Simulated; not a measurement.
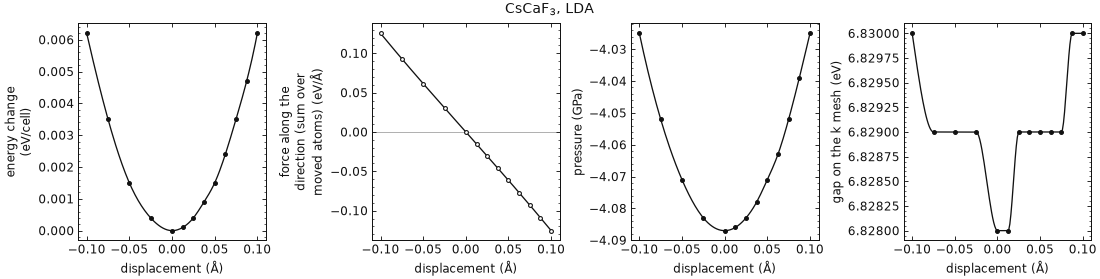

The plot gives the computed energy change, force along the direction (sum over moved atoms), pressure and gap on the k mesh against displacement for CsCaF₃, space group Pm-3m (No. 221).

Starting cell:
```yaml
crystal:
  lattice:
    - [4.52053, 0.00000, 0.00000]
    - [0.00000, 4.52053, 0.00000]
    - [0.00000, 0.00000, 4.52053]
  atoms:
    - { symbol: Cs, position: [0.00000, 0.00000, 0.00000] }
    - { symbol: Ca, position: [0.50000, 0.50000, 0.50000] }
    - { symbol: F, position: [0.00000, 0.50000, 0.50000] }
    - { symbol: F, position: [0.50000, 0.00000, 0.50000] }
    - { symbol: F, position: [0.50000, 0.50000, 0.00000] }
```

Computed with an electronic-structure code: all atoms of one element of a crystal moved along a line, all else fixed, by plane-wave density functional theory with PAW datasets, free energies less that of the undisturbed cell, pressure positive in compression; scalar-relativistic. Level: LDA, no spin polarisation.

| setting | value |
| --- | --- |
| wave cutoff | 420 eV |
| k mesh | 6×6×6 |
| occupations | Gaussian |
| smearing width | 0.05 eV |
| k shift | (0, 0, 0) (mesh steps) |
| start | as given |
| moved element | Cs |
| direction | (−0.5774, −0.5774, −0.5774) (Cartesian unit vector) |

The points at displacement −0.075, −0.025, 0.05 and 0.1 follow from computed ones by symmetry.

**Where does the curve of the energy change have its lowest point?**

The lowest computed point is at displacement 0.0000 Å (0.0000 eV/cell).

**What does the force along the direction (sum over moved atoms) do across the range?**

It falls from 0.1254 eV/Å at displacement −0.1000 Å to −0.1254 eV/Å at 0.1000 Å, and changes sign near 0.000 Å.

**How does the pressure vary with displacement?**

It goes from −4.025 GPa at displacement −0.1000 Å to −4.025 GPa at 0.1000 Å, not monotonically, with a low of −4.087 GPa at 0.0000 Å.

Limits of the calculation: reference crystal is not relaxed.

Run times: 9 of the runs behind this (LDA single point; inputs of 5 atoms) took 2.3 to 5.3 s of wall time each (median 5 s), on one thread (processor not recorded). The program was a development build.
